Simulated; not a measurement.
HgO: several calculations on one system

## 1. One mode

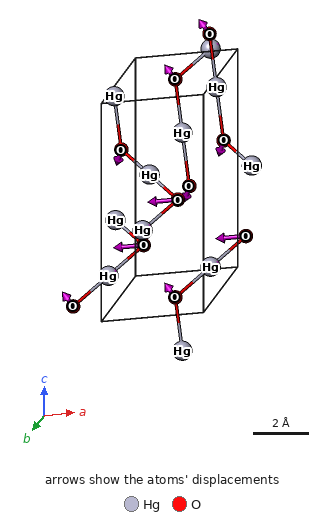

One vibrational mode of crystalline HgO at the zone centre. Displacements are drawn as purple arrows; their common scale and sign are arbitrary. Style: ball-and-stick. Shown: the cell of the calculation, from a free direction.

These are results of DFT PBE, scalar-relativistic, plane waves, PAW, not measurements. (plane-wave cutoff 420 eV; k-point mesh 9 × 9 × 4; occupations fixed; no spin polarisation)

Frequencies are those without the non-analytic (LO–TO) term.

Describe the mode and give its frequency.

Answer. This is the E mode (doubly degenerate; one member of the set is drawn) at 55.9 meV, optical level 8 of 10, counted from below, infrared- and Raman-active by symmetry. The kinetic energy is shared as O 91 %, Hg 9 %. Its infrared intensity is 7.7 (D/Å)²/amu for the set.

## 2. One mode

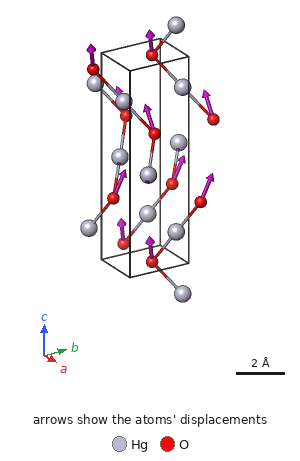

One vibrational mode of crystalline HgO at 0.98 times its rest volume at the zone centre. Displacements are drawn as purple arrows; their common scale and sign are arbitrary. Style: ball-and-stick. Shown: the cell of the calculation, slightly off an axis.

The calculation used DFT PBE, scalar-relativistic, plane waves, PAW.

The input:
```yaml
crystal:
  lattice:
    - [3.7782222567, 0.0, 0.0]
    - [-1.8891111284, 3.2720364555, 0.0]
    - [0.0, 0.0, 8.9814296631]
  atoms:
    - { symbol: Hg, position: [0.2121014187, 0.2121014187, 0.5] }
    - { symbol: Hg, position: [0.0, 0.7878985813, 0.1666666667] }
    - { symbol: Hg, position: [0.7878985813, 0.0, 0.8333333333] }
    - { symbol: O, position: [0.5792230072, 0.5792230072, 0.0] }
    - { symbol: O, position: [0.0, 0.4207769928, 0.6666666667] }
    - { symbol: O, position: [0.4207769928, 0.0, 0.3333333333] }
basis:
  ecutwfc: 420
kpoints:
  mp_grid: { grid: [9, 9, 4] }
hamiltonian:
  xc: pbe
scf:
  occupations: { method: fixed }
output:
  eigenvalues: true
phonons:
  method: dfpt
  dielectric: true
  rigid_motions: translations
  eigenvectors: true
```

Frequencies are those without the non-analytic (LO–TO) term.

### Give the symmetry, activity and frequency of this mode.

This is the A₂ mode at 567 cm⁻¹, optical level 9 of 10, counted from below, infrared-active by symmetry. Of the bonds it mainly stretches Hg–O, some lengthening while others shorten; the kinetic energy is shared as O 90 %, Hg 10 %. Its infrared intensity is 28 (D/Å)²/amu.

## 3. Softest mode

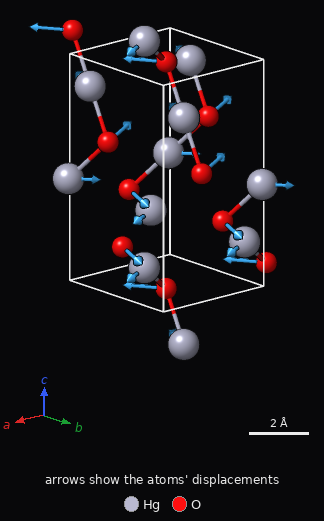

The lowest optical mode of a crystal of HgO at 1.02 times its rest volume, space group P3₁21 (No. 152), at the zone centre. The blue arrows give the relative displacements of the atoms. Style: ball-and-stick. Shown: the cell of the calculation, from a free direction.

All numbers below come from DFT PBE, scalar-relativistic, plane waves, PAW.

Input file:
```yaml
crystal:
  lattice:
    - [3.8407597595, 0.0, 0.0]
    - [-1.9203798797, 3.3261955215, 0.0]
    - [0.0, 0.0, 9.0460771577]
  atoms:
    - { symbol: Hg, position: [0.2030576297, 0.2030576297, 0.5] }
    - { symbol: Hg, position: [0.0, 0.7969423703, 0.1666666667] }
    - { symbol: Hg, position: [0.7969423703, 0.0, 0.8333333333] }
    - { symbol: O, position: [0.5917295416, 0.5917295416, 0.0] }
    - { symbol: O, position: [0.0, 0.4082704584, 0.6666666667] }
    - { symbol: O, position: [0.4082704584, 0.0, 0.3333333333] }
basis:
  ecutwfc: 420
kpoints:
  mp_grid: { grid: [9, 9, 4] }
hamiltonian:
  xc: pbe
scf:
  occupations: { method: fixed }
output:
  eigenvalues: true
phonons:
  method: dfpt
  dielectric: true
  rigid_motions: translations
  eigenvectors: true
```

Frequencies are those without the non-analytic (LO–TO) term.

Is the structure stable against all modes at this point?

Yes: this softest mode has a real frequency, and so have all others here. That speaks for this wave vector alone: the rest of the zone isn't judged here. This is the A₂ mode at 28 cm⁻¹, the lowest optical level, infrared-active by symmetry. The Hg–O bond lengths don't change to first order, so for these it is a bending, tilting or sliding motion; the kinetic energy is shared as Hg 81 %, O 19 %.

Cost: 3 timed runs behind this (PBE phonon) needed 6.7 to 8.9 min of wall time each, on 2 threads (processor not recorded). The program was a development build.
